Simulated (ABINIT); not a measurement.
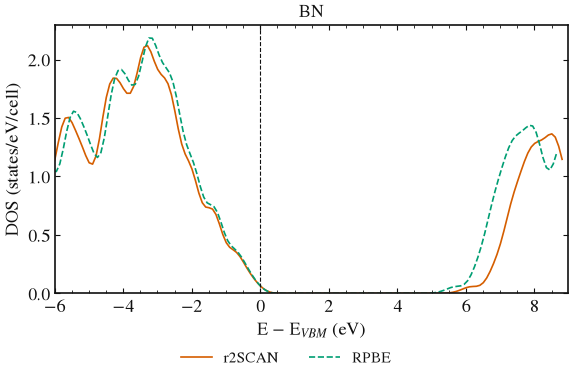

Total densities of states of wurtzite BN, space group P6_3mc, 4 atoms in the cell (a = 2.554 Å, c = 4.227 Å (hexagonal axes)), by two methods on the same cell. The DOS curves are built from the levels of the k mesh with Gaussians 0.55 eV wide, which also blur the band edges; ripples of that width can come from the mesh. Each is counted from its own valence-band top.

How do the methods compare?

r2SCAN gives a gap of 5.71 eV and RPBE gives a gap of 5.26 eV.

Settings. r2SCAN: JTH PAW PBE v2.0, no spin polarisation, no spin-orbit coupling, 12×12×6 k mesh, 844 eV cutoff, Fermi-Dirac smearing of 0.05 eV (ABINIT 10.8.3 (patched build)). RPBE: JTH PAW PBE v2.0, no spin polarisation, no spin-orbit coupling, 12×12×6 k mesh, 844 eV cutoff, Fermi-Dirac smearing of 0.05 eV (ABINIT).

Gaps are the smallest over all k points computed. The cell is at 5 GPa in RPBE and −2 GPa in r2SCAN. The PAW data sets were made with another functional. LDA, GGA and most meta-GGA functionals understate gaps. The usual form of BN is layered hexagonal.

Wall times with 4 atoms in the input: RPBE band structure, 64 s on one thread of Arm Neoverse V1; r2SCAN band structure, 3.1 min on one thread of Arm Neoverse V2. Launch command: `abinit run.abi > log 2>&1`. This isn't a like-for-like benchmark. The hosts were shared with other jobs, which can slow a run.
